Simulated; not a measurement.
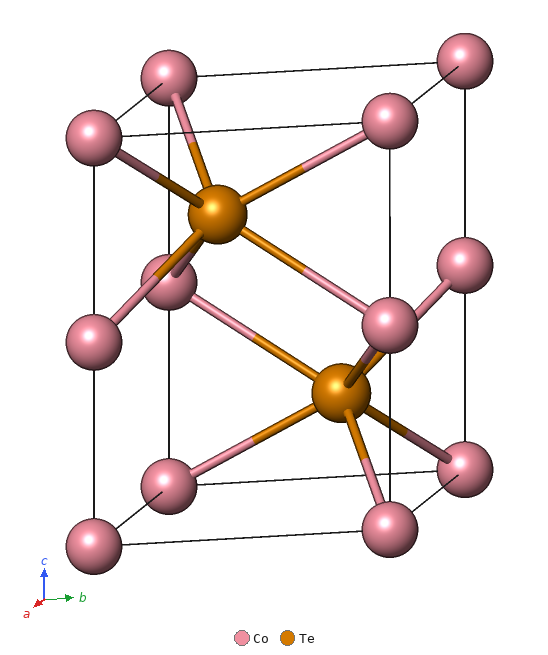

We look at a ball-and-stick model of the crystal slightly off an axis. Lines trace the edges of the conventional unit cell.

Lattice: a = 3.91 Å, b = 3.91 Å, c = 5.30 Å, α = 90.00°, β = 90.00°, γ = 120.00°.

Sticks mark Co–Te up to 3.30 Å (cut-off distances).

Question: What ratio of elements does the structure have?

Answer: CoTe. The cell holds 2 Co, 2 Te, counting shared atoms by their share.

Question: What space-group symmetry does the structure have?

Answer: P6_3/mmc (No. 194), with Co on 2a and Te on 2c.

Question: Identify the structure type.

Answer: Nickel arsenide (NiAs) type.

Question: What does the coordination shell of Te look like?

Answer: Six Co at about 2.6 Å.

Question: What kind of network do the bonds form?

Answer: The bonds build a three-dimensional framework.

The initial geometry was a structure as deposited in the Crystallography Open Database. Atoms and cell were optimised with the program, DFT PBE, scalar-relativistic, plane waves, PAW.

A run of the PBE cell relaxation behind this (4 atoms in its input) needed 56 s on 2 threads of AMD EPYC 7B13 (Zen 3), with a peak memory of 0.69 GiB. The host was shared with other jobs. The program was a development build.
